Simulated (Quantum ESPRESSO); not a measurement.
## A series of single points on CuO

System: CuO (4 atoms in the cell).
Method: Kohn-Sham DFT of a periodic cell, PBE, SSSP 1.3 efficiency PBE, no spin polarisation (Quantum ESPRESSO 7.5).

The 7 runs differ only in the geometry, by an even scaling of the cell at fixed fractional positions. The structure derives from a Materials Project entry.

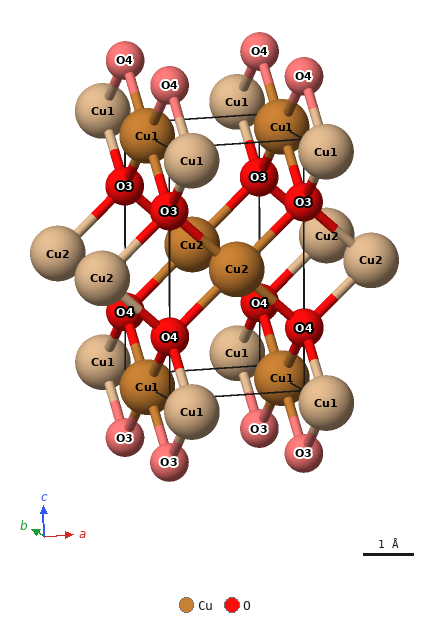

Figure 1. The structure of run 4 (ball-and-stick view of the cell of the calculation, seen slightly off an axis; neighbours outside the cell are drawn fainter; atoms are numbered from 1 in the order of the input).

## Input of run 4
```
&CONTROL
  calculation = 'scf'
  prefix = 'pwscf'
  outdir = './tmp'
  pseudo_dir = './pseudo'
  tprnfor = .true.
  tstress = .true.
  disk_io = 'nowf'
/
&SYSTEM
  ibrav = 0
  nat = 4
  ntyp = 2
  ecutwfc = 55
  ecutrho = 440
  nbnd = 25
  occupations = 'smearing'
  smearing = 'fd'
  degauss = 0.00367493
/
&ELECTRONS
  conv_thr = 8d-10
  electron_maxstep = 120
  mixing_beta = 0.5
/
ATOMIC_SPECIES
Cu    63.5460 Cu.paw.z_11.ld1.psl.v1.0.0-low.upf
O     15.9990 O.pbe-n-kjpaw_psl.0.1.UPF
CELL_PARAMETERS angstrom
   2.8795009639    0.0000000000    0.0000000000
   0.0390727580    2.8792794796    0.0000000000
   0.0174953863    0.0172449008    5.1763391994
ATOMIC_POSITIONS crystal
Cu     0.0000000000    0.5000000000    0.0000000000
Cu     0.5000000000    0.0000000000    0.5000000000
O      0.9984239700    0.0016717800    0.7498871000
O      0.0015760300    0.9983282200    0.2501129000
K_POINTS automatic
9 9 5 0 0 0
```

Command:
```bash
OMP_NUM_THREADS=2 pw.x -in pw.in > pw.out
```

Run 3 differs from it as follows:
```diff
-   2.8795009639    0.0000000000    0.0000000000
-   0.0390727580    2.8792794796    0.0000000000
-   0.0174953863    0.0172449008    5.1763391994
+   2.8601748718    0.0000000000    0.0000000000
+   0.0388105168    2.8599548740    0.0000000000
+   0.0173779641    0.0171291597    5.1415976211
```

## Results, with one run withheld

| run | volume per atom (Å³) | free energy per atom, from the lowest run given (meV) | pressure (GPa) |
| --- | --- | --- | --- |
| 1 | 10.085 | 56.19 | 18.47 |
| 2 | 10.300 | 34.06 | 13.72 |
| 3 | 10.515 | ? | ? |
| 4 | 10.729 | 7.28 | 5.64 |
| 5 | 10.944 | 1.47 | 2.23 |
| 6 | 11.158 | 0.00 | −0.84 |
| 7 | 11.373 | 2.44 | −3.57 |

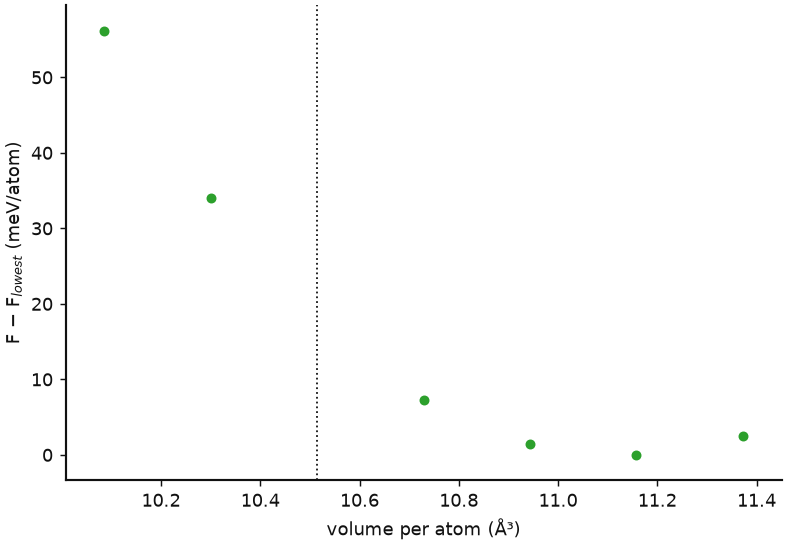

Figure 2. Free energy per atom of the runs given; the dotted line marks run 3.

Fit the runs given and predict run 3.

A cubic polynomial in V^(−2/3) (the Birch–Murnaghan form), fitted to the 6 runs given, misses them by at most 0.02 meV per atom. With x = V^(−2/3) − 0.20532 Å⁻², it reads F = 6.5712 + 2828.3 x + 3.0407e+05 x² + 3.8714e+05 x³ (meV per atom). At run 3 it gives 17.94 meV per atom, and the run itself gives 17.95. The slope of the fit gives a pressure −dF/dV of 9.91 GPa there, and the run prints 9.45 GPa. The two needn't agree exactly: the fit is approximate, and the printed stress carries an error of its own. The fit has its minimum at 11.128 Å³ per atom, where V d²F/dV² gives 154 GPa. Cell shape and fractional positions are held, so this is the stiffness under even scaling; the relaxed bulk modulus wasn't computed.

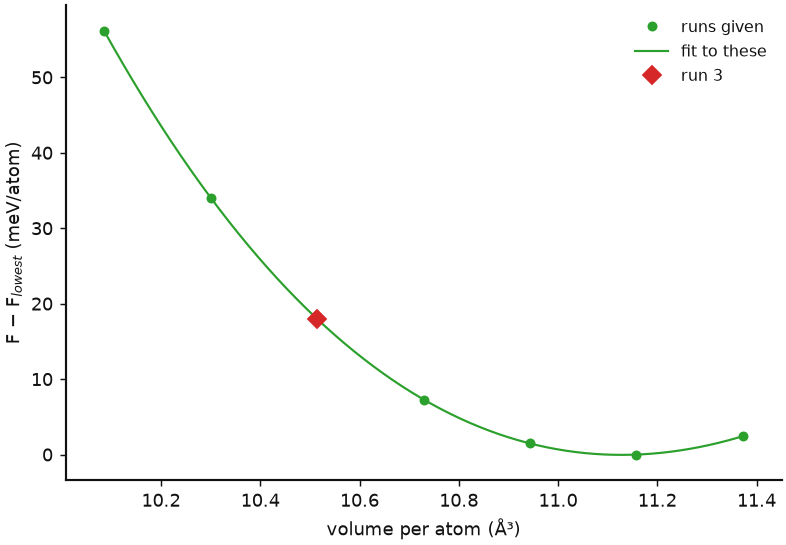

Figure 3. The fit and the withheld run.

## Some lines of the output (run 3)
```
[...]
     total energy              =    -508.89353740 Ry
     total energy              =    -509.10960153 Ry
     total energy              =    -509.39949839 Ry
     total energy              =    -509.40099732 Ry
     total energy              =    -509.39740945 Ry
     total energy              =    -509.40223354 Ry
     total energy              =    -509.40225209 Ry
     total energy              =    -509.40225444 Ry
     total energy              =    -509.40225456 Ry
     the Fermi energy is     9.5256 ev
!    total energy              =    -509.40225456 Ry
     The total energy is F=E-TS. E is the sum of the following terms:
     Computing stress (Cartesian axis) and pressure
          total   stress  (Ry/bohr**3)                   (kbar)     P=       94.48
```

Notes: The run has no spin polarisation, so a magnetic state may lie lower.

Cost: 7 timed runs behind this (PBE single point; inputs of 4 atoms) took 4.2 to 6.4 min of wall time each (median 5.2 min), on 2 threads of Arm Neoverse V1. The hosts were shared with other jobs.
